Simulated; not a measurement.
Single-point calculation of BN (part 1 of 2)

The run: single-point calculation of BN (P1, 48 atoms in the cell). Method and program: DFT PBE, scalar-relativistic, plane waves, PAW, no spin polarisation.

The structure derives from a Materials Project entry.

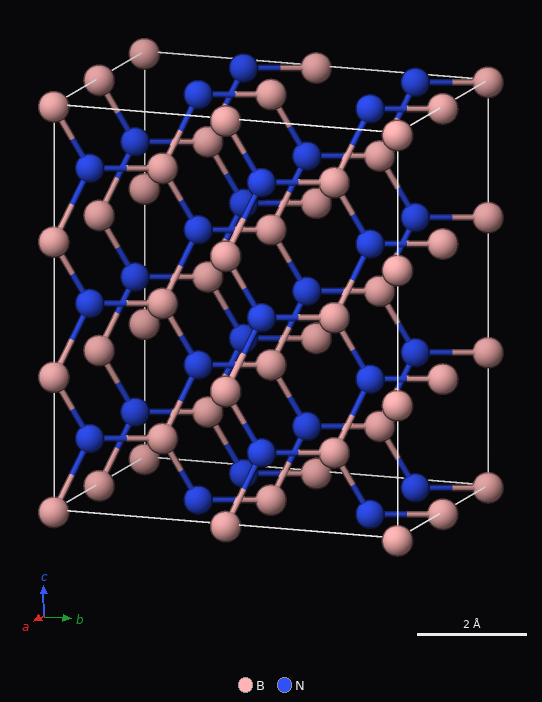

**Figure 1.** The structure as given in the input (ball-and-stick view of the cell of the calculation, seen slightly off an axis). An atom can appear more than once, as a periodic image.

## The input
```yaml
crystal:
  lattice:
    - [-3.754752, 2.176231, 6.04508]
    - [3.754752, -2.176231, 6.04508]
    - [3.78399, 6.528693, 0.0]
  atoms:
    - { symbol: B, position: [0.001415, 0.999488, 0.326889] }
    - { symbol: B, position: [0.501416, 0.999488, 0.326889] }
    - { symbol: B, position: [0.001415, 0.499488, 0.326889] }
    - { symbol: B, position: [0.001416, 0.999488, 0.660223] }
    - { symbol: B, position: [0.251416, 0.249487, 0.493556] }
    - { symbol: B, position: [0.501416, 0.499488, 0.326889] }
    - { symbol: B, position: [0.501416, 0.999488, 0.660223] }
    - { symbol: B, position: [0.751416, 0.249488, 0.493556] }
    - { symbol: B, position: [0.001415, 0.499488, 0.660223] }
    - { symbol: B, position: [0.251416, 0.749488, 0.493556] }
    - { symbol: B, position: [0.001415, 0.999488, 0.993556] }
    - { symbol: B, position: [0.251415, 0.249488, 0.826889] }
    - { symbol: B, position: [0.501416, 0.499488, 0.660223] }
    - { symbol: B, position: [0.751416, 0.749488, 0.493556] }
    - { symbol: B, position: [0.501416, 0.999488, 0.993556] }
    - { symbol: B, position: [0.751416, 0.249488, 0.826889] }
    - { symbol: B, position: [0.001415, 0.499488, 0.993556] }
    - { symbol: B, position: [0.251416, 0.749488, 0.826889] }
    - { symbol: B, position: [0.251415, 0.249488, 0.160223] }
    - { symbol: B, position: [0.501416, 0.499488, 0.993556] }
    - { symbol: B, position: [0.751416, 0.749488, 0.826889] }
    - { symbol: B, position: [0.751416, 0.249488, 0.160223] }
    - { symbol: B, position: [0.251416, 0.749488, 0.160223] }
    - { symbol: B, position: [0.751416, 0.749488, 0.160223] }
    - { symbol: "N", position: [0.162219, 0.33028, 0.002649] }
    - { symbol: "N", position: [0.66222, 0.33028, 0.002649] }
    - { symbol: "N", position: [0.162219, 0.83028, 0.002649] }
    - { symbol: "N", position: [0.162219, 0.33028, 0.335982] }
    - { symbol: "N", position: [0.412219, 0.58028, 0.169315] }
    - { symbol: "N", position: [0.66222, 0.83028, 0.002649] }
    - { symbol: "N", position: [0.66222, 0.33028, 0.335982] }
    - { symbol: "N", position: [0.91222, 0.58028, 0.169315] }
    - { symbol: "N", position: [0.16222, 0.83028, 0.335982] }
    - { symbol: "N", position: [0.41222, 0.08028, 0.169315] }
    - { symbol: "N", position: [0.16222, 0.33028, 0.669315] }
    - { symbol: "N", position: [0.41222, 0.58028, 0.502649] }
    - { symbol: "N", position: [0.66222, 0.83028, 0.335982] }
    - { symbol: "N", position: [0.91222, 0.08028, 0.169315] }
    - { symbol: "N", position: [0.66222, 0.33028, 0.669315] }
    - { symbol: "N", position: [0.91222, 0.58028, 0.502649] }
    - { symbol: "N", position: [0.16222, 0.83028, 0.669315] }
    - { symbol: "N", position: [0.41222, 0.08028, 0.502649] }
    - { symbol: "N", position: [0.41222, 0.58028, 0.835982] }
    - { symbol: "N", position: [0.66222, 0.83028, 0.669315] }
    - { symbol: "N", position: [0.91222, 0.08028, 0.502649] }
    - { symbol: "N", position: [0.91222, 0.58028, 0.835982] }
    - { symbol: "N", position: [0.41222, 0.08028, 0.835982] }
    - { symbol: "N", position: [0.91222, 0.08028, 0.835982] }
basis:
  ecutwfc: 420
  fft_grid_basis: typed
kpoints:
  mp_grid: { grid: [2, 2, 2] }
hamiltonian:
  xc: pbe
  pseudopotentials: { kind: paw }
scf:
  occupations: { method: gaussian, width: 0.05 }
output:
  forces: true
  stress: false
  eigenvalues: true
  bader: false
  write_density: true
  volumetric_format: npy
```

Run on 4 threads of Intel Xeon (Granite Rapids), 32 GiB of memory available, shared host.

Launch command:
```bash
dft run input.yaml --threads 4 --pin off --max-ram 10240MiB --backend cpu --events-out ev --progress --plain --runs-dir out
```

## Log
```
Warning: the atoms were moved onto the symmetric positions of the space group found under crystal.symmetry.tolerance 1.0e-5 (fractional; no operation is sought that the atoms, as they stand in a round, miss by more than twice it, and no atom is moved by as much as it), and the run uses the moved positions. Before a round's move an operation carried an atom to 9.04e-6 Å from where it should land, the largest such distance. Atom 4 (counting from 0) moved farthest, by 6.76e-6 Å; the longest move in fractions of the cell, of whichever atom, is 0.10 of the tolerance, in 1 round. To run the atoms as typed, lower crystal.symmetry.tolerance until the operations that they miss are no longer found, or set crystal.symmetry.detect: false (a key that needs symmetry detection or time reversal refuses this as the deck is read). The positions used, in the order of the run's atom list: position: [0.0014157083333332621, 0.9994879583333334, 0.32688933333333337]; position: [0.5014157083333333, 0.9994879583333334, 0.32688933333333337]; position: [0.0014157083333332621, 0.4994879583333333, 0.32688933333333337]; position: [0.0014157083333332621, 0.9994879583333334, 0.6602226666666666]; position: [0.25141570833333327, 0.2494879583333333, 0.493556]; position: [0.5014157083333333, 0.4994879583333333, 0.32688933333333337]; position: [0.5014157083333333, 0.9994879583333334, 0.6602226666666666]; position: [0.7514157083333334, 0.2494879583333333, 0.493556]; position: [0.0014157083333332621, 0.4994879583333333, 0.6602226666666666]; position: [0.25141570833333327, 0.7494879583333333, 0.493556]; position: [0.0014157083333332621, 0.9994879583333334, 0.993556]; position: [0.25141570833333327, 0.2494879583333333, 0.8268893333333334]; position: [0.5014157083333333, 0.4994879583333333, 0.6602226666666666]; position: [0.7514157083333334, 0.7494879583333333, 0.493556]; position: [0.5014157083333333, 0.9994879583333334, 0.993556]; position: [0.7514157083333334, 0.2494879583333333, 0.8268893333333334]; position: [0.001415708333333268, 0.4994879583333333, 0.993556]; position: [0.25141570833333327, 0.7494879583333333, 0.8268893333333334]; position: [0.25141570833333327, 0.2494879583333333, 0.16022266666666665]; position: [0.5014157083333333, 0.4994879583333333, 0.993556]; position: [0.7514157083333334, 0.7494879583333333, 0.8268893333333334]; position: [0.7514157083333334, 0.2494879583333333, 0.16022266666666665]; position: [0.25141570833333327, 0.7494879583333333, 0.16022266666666665]; position: [0.7514157083333334, 0.7494879583333333, 0.16022266666666665]; position: [0.16221983333333337, 0.33028, 0.0026486666666666325]; position: [0.6622198333333333, 0.33028, 0.0026486666666666325]; position: [0.16221983333333337, 0.83028, 0.0026486666666666325]; position: [0.16221983333333337, 0.33028, 0.335982]; position: [0.4122198333333334, 0.58028, 0.16931533333333335]; position: [0.6622198333333333, 0.83028, 0.0026486666666666325]; position: [0.6622198333333333, 0.33028, 0.335982]; position: [0.9122198333333333, 0.58028, 0.16931533333333335]; position: [0.16221983333333337, 0.83028, 0.335982]; position: [0.4122198333333334, 0.08028, 0.16931533333333335]; position: [0.16221983333333337, 0.33028, 0.6693153333333334]; position: [0.4122198333333334, 0.58028, 0.5026486666666666]; position: [0.6622198333333333, 0.83028, 0.335982]; position: [0.9122198333333333, 0.08028, 0.16931533333333335]; position: [0.6622198333333333, 0.33028, 0.6693153333333334]; position: [0.9122198333333333, 0.58028, 0.5026486666666666]; position: [0.16221983333333337, 0.83028, 0.6693153333333334]; position: [0.4122198333333334, 0.08028, 0.5026486666666666]; position: [0.4122198333333334, 0.58028, 0.835982]; position: [0.6622198333333333, 0.83028, 0.6693153333333334]; position: [0.9122198333333333, 0.08028, 0.5026486666666666]; position: [0.9122198333333333, 0.58028, 0.835982]; position: [0.4122198333333334, 0.08028, 0.835982]; position: [0.9122198333333333, 0.08028, 0.835982];
Engine: dft, x86_64-unknown-linux-gnu
Pseudopotentials: kind: paw
Pseudopotential: B, paw, valence charge 3, recommended cutoff 420 eV (normal), B.paw
Pseudopotential: N, paw, valence charge 5, recommended cutoff 420 eV (normal), N.paw
Functional definition: PBE
  parameter kappa = 0.804
  parameter beta = 0.06672455060314922
  exchange = pbe_x(kappa = kappa, mu = beta*pi^2/3)
  correlation = pbe_c(beta = beta)
Crystal: 48 atoms, lattice volume = 395.934 Å³
Basis set: ecut = 420 eV, 7771 PW (Γ), exchange–correlation on 100×100×108 points (8 copies of the dense FFT grid, shifted against one another)
Bands: 144, of which v1, the nominal top of the filled ones, is band 96 counted from 1 (95 counted from 0)
Symmetry: 24 space group operations
Space group: P1 (ITA 1), of the structure as read, at distance tolerance 7.3e-5 Å
k-points: 8
Non-local potential: B, projectors of the file, l = 0: 2, l = 1: 2, l = 2: 1
Non-local potential: N, projectors of the file, l = 0: 2, l = 1: 2, l = 2: 1
PAW form: soft (Blöchl's): semilocal exchange-correlation on the pseudo side does not see the compensation charge
PAW one-centre angular grid: B, 110 points (default); XC on 64 Gauss nodes
PAW one-centre angular grid: N, 110 points (default); XC on 64 Gauss nodes
Initial density: superposition of atomic densities (neutral atoms: chi_scale 0, normalization atom), corrected by the library's trained network
Initial wavefunctions: pseudopotential atomic-orbital guess
Functional: x = pbe(κ = 0.804, μ = 0.2195149727645171), c = pbe(β = 0.06672455060314922)
SCF iter   1: F=—  HF=-13013.578769 eV  |F-HF|=—  |Δ(HF+E_count)|=         —  Δρ=1.97e-3  dr2=6.02e-3  ethr=1.77e-3  ⟨swp⟩=6.0  Hψ=5142  notcnv=0  defer=84
preconditioner: auto → Resta (q_TF=auto, 2.418 Å⁻¹)  ε∞=3.7  [insulator: Δε(μ)=2.825 eV  Ē_g=15.847 eV  σ=0.050 eV  W_gap=1.00  n_scr=94 (ndim 8)  ℏωp=25.9 eV  f_vac=0.000  D(μ)=0.00/eV (n_scr^D=0)  ε∞_Penn≈3.7]
SCF iter   2: F=—  HF=-13013.593563 eV  |F-HF|=—  |Δ(HF+E_count)|=   1.48e-2  Δρ=1.13e-3  dr2=2.21e-3  ethr=3.14e-6  ⟨swp⟩=2.0  Hψ=2112  notcnv=0  defer=170
SCF iter   3: F=—  HF=-13013.599077 eV  |F-HF|=—  |Δ(HF+E_count)|=   5.51e-3  Δρ=1.52e-4  dr2=5.25e-5  ethr=1.15e-6  ⟨swp⟩=2.0  Hψ=1585  notcnv=0  defer=3
automatic band count: iteration 3 solves 111 bands in place of 144: the levels show a gap, and the empty bands left out lie too high to hold charge; the band table lists the bands solved (type scf.n_extra_bands for more)
SCF iter   4: F=—  HF=-13013.599783 eV  |F-HF|=—  |Δ(HF+E_count)|=   7.06e-4  Δρ=6.01e-5  dr2=9.64e-6  ethr=2.73e-8  ⟨swp⟩=2.0  Hψ=1585  notcnv=0  defer=3
SCF iter   5: F=—  HF=-13013.599783 eV  |F-HF|=—  |Δ(HF+E_count)|=   6.05e-7  Δρ=1.51e-5  dr2=5.52e-7  ethr=5.02e-9  ⟨swp⟩=2.0  Hψ=1533  notcnv=0  defer=3
SCF iter   6: F=-13013.599784 eV  HF=-13013.599784 eV  |F-HF|=5.98e-8  |Δ(HF+E_count)|=   5.59e-7  Δρ=5.12e-6  dr2=6.48e-8  ethr=5.21e-11  ⟨swp⟩=8.4  Hψ=3214  notcnv=0
SCF 1 converged in 6 iterations: F = -13013.599784 eV  dr2 = 6.48e-8
  greatest PAW one-centre occupation: 0.798 electrons in one spin orbital (limit 2), on the N atom at site 47 (counted from 0), in its partial waves of l = 0
SCF converged after 6 iterations
Free energy (F): -13013.599784 eV
Harris-Foulkes:  -13013.599784 eV  (|F-HF|=5.98e-8)
Internal energy: -13013.599784 eV  (E = F + TS)
E sigma→0 (E₀):  -13013.599784 eV
Fermi energy:    7.554918 eV
--- Per-component energies (eV) ---
  E_band       = -261.647907
  E_kinetic    = 4404.339308
  E_local      = -7242.965891  (includes V_loc(G=0)·N_el)
  E_nonlocal   = 1389.531846
  E_hartree    = 2241.905853
  E_xc         = -2214.476131
  E_vxc        = -2748.032736  (∫ρ·V_xc dr)
  E_paw        = -4963.694701  (= ΣΔE_a)
  E_vpaw       = -548.334943  (= ΣTr[D̂ρ^β])
  E_aug_tail   = 0.002378  (compensation charges beyond the density's cutoff)
  E_ewald      = -6628.242445
  E_smearing   = -0.000000  (= −TS)
  E_closure    = 0.000000  (closes the sum)
  Σ components = -13013.599784   (vs F -13013.599784, Δ=0.00e0)
```

Timing: the run behind this (48 atoms in its input) needed 2.8 s (wall time) on 4 threads of Intel Xeon 6975P-C (Granite Rapids). The machine was shared with other jobs. The program was a development build.
